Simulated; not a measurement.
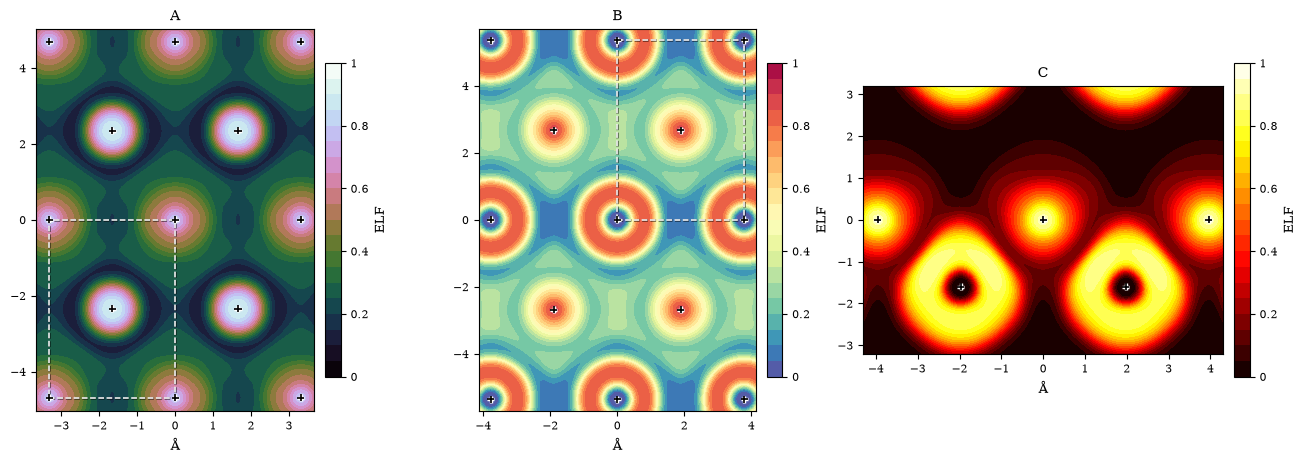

The ELF of 3 systems, each on a plane through atoms (crosses mark nuclei in the plane).

Computed with Kohn-Sham DFT of a periodic cell, PBE, built-in PAW.

System 1: ZnCdS$_{2}$, the (010) plane of the conventional cell. Space group P1; a structure from a database of computed crystals, not necessarily the ambient phase; changed on purpose from its base cell (atoms moved at random by about 0.05 A); not relaxed (largest force 0.5 eV/Å).

```
Cd Zn S
1.0
     3.95435    0.00000    0.00000
     0.00000    3.95435    0.00000
     0.00000    0.00000    5.71912
Cd Zn S
1 1 2
Direct
  0.49949 0.50205 0.00072
  0.00666 0.99688 0.49635
  0.00000 0.50050 0.72031
  0.49399 0.01499 0.27710
```

System 2: LaAg, the (011) plane of the standardised cell. Space group P4/mmm; a structure from a database of computed crystals, not necessarily the ambient phase.

```
CELL_PARAMETERS angstrom
3.78243 0.00000 0.00000
0.00000 3.78243 0.00000
0.00000 0.00000 3.79265
ATOMIC_POSITIONS crystal
La 0.50000 0.50000 0.50000
Ag 0.00000 0.00000 0.00000
```

System 3: MnHg, the (011) plane of the conventional cell. Space group Pm-3m; spin-polarised.

```yaml
crystal:
  lattice:
    - [3.31500, 0.00000, 0.00000]
    - [0.00000, 3.31500, 0.00000]
    - [0.00000, 0.00000, 3.31500]
  atoms:
    - { symbol: Hg, position: [0.00000, 0.00000, 0.00000] }
    - { symbol: Mn, position: [0.50000, 0.50000, 0.50000] }
```

Which map belongs to which system?

Panel A is system 3, MnHg: the plane holds Hg and Mn. Mn–Hg (2.87 Å): the ELF is about 0.30 at the midpoint: no shared electron pair shows on this line. Panel B is system 2, LaAg: the plane holds La and Ag. La–Ag (3.28 Å): the ELF is about 0.15 at the midpoint; no localised pair shows between them. Panel C is system 1, ZnCdS$_{2}$: the plane holds Cd and S.

Run times: 3 timed runs behind this (PBE single point; inputs of 2 to 4 atoms) needed 3.7 to 19 s of wall time each, on 2 threads of Intel Xeon at 2.7 GHz. Launch command: `dft run input.yaml --threads 2 --pin off --max-ram 5120MiB --backend cpu --events-out ev --progress --plain --runs-dir out`. The hosts were shared with other jobs. The program was a development build.
